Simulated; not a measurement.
## What a change does: single-point calculation on HfC

System: HfC (Fm-3m, 2 atoms in the cell).
Method of run 1: Kohn-Sham DFT of a periodic cell, PBEsol, all-electron LAPW, scalar-relativistic, no spin polarisation.

The structure derives from an entry of the Crystallography Open Database. Text and figures count atoms from 1; the logs count them from 0 in places.

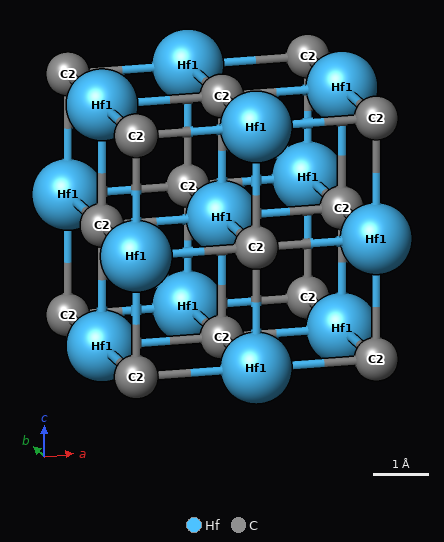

The structure (ball-and-stick view of the cell 4 times as large as that of the calculation, set on its symmetry axes, seen slightly off an axis; atoms are numbered from 1 in the order of the input).

### The input, run 1
```yaml
crystal:
  lattice:
    - [0.0, 2.2935772291, 2.2935772291]
    - [2.2935772291, 0.0, 2.2935772291]
    - [2.2935772291, 2.2935772291, 0.0]
  atoms:
    - { symbol: Hf, position: [0.5, 0.5, 0.5] }
    - { symbol: C, position: [0.0, 0.0, 0.0] }
kpoints:
  mp_grid: { grid: [10, 10, 10] }
scf:
  occupations: { method: fermi_dirac, width: 0.05 }
hamiltonian:
  xc: pbesol
  pseudopotentials: { kind: all_electron, lapw: { basis_error: 0.0005 } }
output:
  forces: true
  stress: true
  eigenvalues: true
```

Launched with:
```bash
dft run input.yaml --threads 1 --pin off --max-ram 3072MiB --backend cpu --events-out ev --progress --plain --runs-dir out
```

Hardware: 1 thread of Arm Neoverse V2, 112 GiB of memory available, shared host.

### Output, shortened to warnings, some set-up lines, iterations and results (run 1)
```
Basis set: ecut = 337.51680773863455 eV, 331 PW (Γ), exchange–correlation at level 2
Symmetry: 48 space group operations
k-points: 47 of 1000
Initial density: superposition of atomic densities (chi_scale 0.1, normalization cell, long waves kept (reshape's long-wave potential 0.00 eV rms))
[...]
SCF iter   1: F=—  HF=-411163.414069 eV  |F-HF|=—  |Δ(HF+E_count)|=         —  Δρ=1.28e-1  dr2=5.43e0  ethr=1.13e-2  ⟨swp⟩=2.0  Hψ=8203  notcnv=0
SCF iter   2: F=—  HF=-411162.450979 eV  |F-HF|=—  |Δ(HF+E_count)|=   9.63e-1  Δρ=7.66e-2  dr2=1.73e0  ethr=1.13e-2  ⟨swp⟩=3.0  Hψ=4191  notcnv=0
SCF iter   3: F=—  HF=-411161.541933 eV  |F-HF|=—  |Δ(HF+E_count)|=   9.09e-1  Δρ=1.13e-2  dr2=1.89e-2  ethr=3.93e-5  ⟨swp⟩=2.0  Hψ=7239  notcnv=0
SCF iter   4: F=—  HF=-411161.535374 eV  |F-HF|=—  |Δ(HF+E_count)|=         —  Δρ=5.23e-3  dr2=4.68e-3  ethr=3.93e-5  ⟨swp⟩=2.0  Hψ=4052  notcnv=0
SCF iter   5: F=—  HF=-411161.534238 eV  |F-HF|=—  |Δ(HF+E_count)|=   1.14e-3  Δρ=8.28e-4  dr2=8.99e-5  ethr=9.75e-6  ⟨swp⟩=2.0  Hψ=4051  notcnv=0
SCF iter   6: F=—  HF=-411161.533997 eV  |F-HF|=—  |Δ(HF+E_count)|=   2.41e-4  Δρ=2.18e-4  dr2=9.89e-6  ethr=1.87e-7  ⟨swp⟩=2.6  Hψ=4139  notcnv=0
SCF iter   7: F=—  HF=-411161.533967 eV  |F-HF|=—  |Δ(HF+E_count)|=   3.03e-5  Δρ=1.49e-5  dr2=4.43e-8  ethr=2.06e-8  ⟨swp⟩=3.0  Hψ=4193  notcnv=0
SCF iter   8: F=-411161.533967 eV  HF=-411161.533967 eV  |F-HF|=0.00e0  |Δ(HF+E_count)|=   1.59e-7  Δρ=1.58e-6  dr2=3.10e-10  ethr=9.24e-11  ⟨swp⟩=3.0  Hψ=4238  notcnv=0
SCF 1 converged in 8 iterations: F = -411161.533967 eV  dr2 = 3.10e-10
SCF converged after 8 iterations
Free energy (F): -411161.533967 eV
Harris-Foulkes:  -411161.533967 eV  (|F-HF|=0.00e0)
Internal energy: -411161.531271 eV  (E = F + TS)
E sigma→0 (E₀):  -411161.532619 eV
Entropy (-TS):   -0.002696 eV (-1.348 meV/atom)
Fermi energy:    21.292805 eV
--- Per-component energies (eV) ---
  E_band       = -4227.576182
  E_kinetic    = 457334.147113
  E_xc         = -8435.183173
  E_electrostatic = -860060.495210  (all electrons and nuclei)
  E_smearing   = -0.002696  (= −TS)
  E_closure    = 0.000000  (closes the sum)
  E_atoms      = -411142.005238  (free atoms, spherical and without spin; not in F)
  Σ components = -411161.533967   (vs F -411161.533967, Δ=0.00e0)
  Basis errors (estimates in eV, not in F): energy 1.8e-4 per atom: plane waves 1.6e-4 (9.0e-5 summed), levels above the bands 1.6e-65, relativity 1.9e-8, radial functions 2.0e-5, core shells 1.7e-7; eigenvalues (radial functions only) 2.6e-6; not estimated: angular momenta, meshes, grids; target …
--- Forces (eV/Å), atoms counted from 1 ---
  atom   1  Hf     0.00000000    -0.00000000    -0.00000000
  atom   2  C     -0.00000000    -0.00000000    -0.00000000
  max |Σ_I F_I| component: 6.98e-31 eV/Å
--- Stress (GPa, compression-positive) ---
        3.376779       0.000000      -0.000000
        0.000000       3.376779      -0.000000
       -0.000000      -0.000000       3.376779
  P = ⅓ Tr σ = 3.3768 GPa (33.768 kbar)
```

For run 2 the input was changed thus:
```diff
-    - [0.0, 2.2935772291, 2.2935772291]
-    - [2.2935772291, 0.0, 2.2935772291]
-    - [2.2935772291, 2.2935772291, 0.0]
+    - [0.0, 2.2775377028, 2.2775377028]
+    - [2.2775377028, 0.0, 2.2775377028]
+    - [2.2775377028, 2.2775377028, 0.0]
```

How does run 2 compare with run 1?

With the same functional and potentials, run 2 lies 9.7 meV per atom higher. The pressure goes from 3.38 to 9.11 GPa. The volume per atom goes from 12.07 to 11.81 Å³. The cell is scaled evenly with the atoms at fixed fractional positions, so −ΔP/Δ ln V estimates the bulk modulus midway between the two volumes: about 270 GPa. The number of SCF iterations is the same.

### Output, shortened to warnings, some set-up lines, iterations and results (run 2)
```
Basis set: ecut = 342.7761657771368 eV, 331 PW (Γ), exchange–correlation at level 2
Symmetry: 48 space group operations
k-points: 47 of 1000
Initial density: superposition of atomic densities (chi_scale 0.1, normalization cell, long waves kept (reshape's long-wave potential 0.00 eV rms))
[...]
SCF iter   1: F=—  HF=-411163.395035 eV  |F-HF|=—  |Δ(HF+E_count)|=         —  Δρ=1.30e-1  dr2=5.41e0  ethr=1.13e-2  ⟨swp⟩=2.0  Hψ=8273  notcnv=0
SCF iter   2: F=—  HF=-411162.397178 eV  |F-HF|=—  |Δ(HF+E_count)|=   9.98e-1  Δρ=7.59e-2  dr2=1.64e0  ethr=1.13e-2  ⟨swp⟩=3.0  Hψ=4193  notcnv=0
SCF iter   3: F=—  HF=-411161.522088 eV  |F-HF|=—  |Δ(HF+E_count)|=   8.75e-1  Δρ=1.12e-2  dr2=1.77e-2  ethr=3.69e-5  ⟨swp⟩=2.0  Hψ=7177  notcnv=0
SCF iter   4: F=—  HF=-411161.515832 eV  |F-HF|=—  |Δ(HF+E_count)|=         —  Δρ=5.40e-3  dr2=4.66e-3  ethr=3.69e-5  ⟨swp⟩=2.0  Hψ=4032  notcnv=0
SCF iter   5: F=—  HF=-411161.514771 eV  |F-HF|=—  |Δ(HF+E_count)|=   1.06e-3  Δρ=7.81e-4  dr2=7.78e-5  ethr=9.72e-6  ⟨swp⟩=2.0  Hψ=4032  notcnv=0
SCF iter   6: F=—  HF=-411161.514565 eV  |F-HF|=—  |Δ(HF+E_count)|=   2.06e-4  Δρ=2.01e-4  dr2=8.37e-6  ethr=1.62e-7  ⟨swp⟩=2.8  Hψ=4139  notcnv=0
SCF iter   7: F=—  HF=-411161.514540 eV  |F-HF|=—  |Δ(HF+E_count)|=   2.49e-5  Δρ=1.32e-5  dr2=2.99e-8  ethr=1.74e-8  ⟨swp⟩=3.0  Hψ=4175  notcnv=0
SCF iter   8: F=-411161.514540 eV  HF=-411161.514540 eV  |F-HF|=1.16e-10  |Δ(HF+E_count)|=   9.67e-8  Δρ=2.06e-6  dr2=5.50e-10  ethr=6.23e-11  ⟨swp⟩=3.0  Hψ=4221  notcnv=0
SCF 1 converged in 8 iterations: F = -411161.514540 eV  dr2 = 5.50e-10
SCF converged after 8 iterations
Free energy (F): -411161.514540 eV
Harris-Foulkes:  -411161.514540 eV  (|F-HF|=1.16e-10)
Internal energy: -411161.511856 eV  (E = F + TS)
E sigma→0 (E₀):  -411161.513198 eV
Entropy (-TS):   -0.002684 eV (-1.342 meV/atom)
Fermi energy:    21.783639 eV
--- Per-component energies (eV) ---
  E_band       = -4201.041534
  E_kinetic    = 457336.678423
  E_xc         = -8435.739248
  E_electrostatic = -860062.451031  (all electrons and nuclei)
  E_smearing   = -0.002684  (= −TS)
  E_closure    = 0.000000  (closes the sum)
  E_atoms      = -411142.005238  (free atoms, spherical and without spin; not in F)
  Σ components = -411161.514540   (vs F -411161.514540, Δ=0.00e0)
  Basis errors (estimates in eV, not in F): energy 1.8e-4 per atom: plane waves 1.6e-4 (9.0e-5 summed), levels above the bands 1.0e-67, relativity 2.0e-8, radial functions 2.0e-5, core shells 2.1e-7; eigenvalues (radial functions only) 2.8e-6; not estimated: angular momenta, meshes, grids; target …
--- Forces (eV/Å), atoms counted from 1 ---
  atom   1  Hf     0.00000000    -0.00000000    -0.00000000
  atom   2  C     -0.00000000     0.00000000     0.00000000
  max |Σ_I F_I| component: 8.87e-31 eV/Å
--- Stress (GPa, compression-positive) ---
        9.105727       0.000000      -0.000000
        0.000000       9.105727       0.000000
       -0.000000       0.000000       9.105727
  P = ⅓ Tr σ = 9.1057 GPa (91.057 kbar)
```

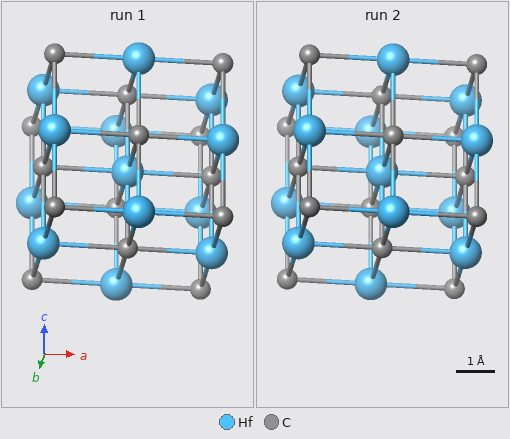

The two input geometries at one scale (ball-and-stick view of the cell 4 times as large as that of the calculation, set on its symmetry axes, seen at an oblique angle). No atom moves by more than 0.005 Å relative to the cell. Cell: a = b = c 4.587 → 4.555 Å (−0.7 %). Volume −2.1 %. Among the contacts that change: C–Hf 2.294 → 2.278 Å.

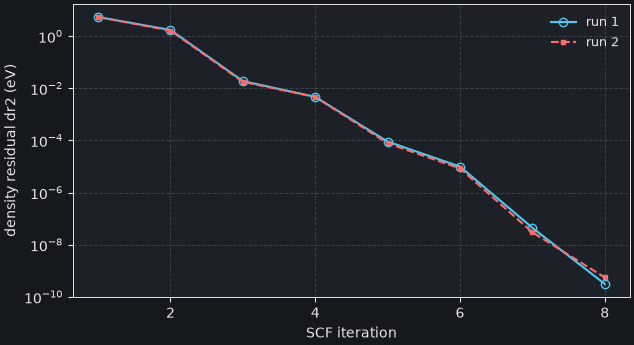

Convergence of the two runs: density residual dr2 against the SCF iteration. Run 1 takes 8 iterations in all, and run 2 takes 8.

### The two runs side by side

```tsv
quantity	run 1	run 2
outcome	converged	converged
free energy per atom (eV)	−205580.7670	−205580.7573
energy per atom, smearing taken to zero (eV)	−205580.7663	−205580.7566
gap on the mesh (eV)	0.00	0.00
pressure (GPa)	3.38	9.11
volume per atom (Å³)	12.07	11.81
largest force (eV/Å)	0.000	0.000
SCF iterations	8	8
irreducible k-points	47	47
plane waves at Γ	331	331
wall time (shared host)	12 s	11 s
```

For both runs: Spin–orbit coupling is left out, which matters for Hf. For run 2: The cell is under a pressure of 9.1 GPa at this level, so it is not at its volume of zero pressure.
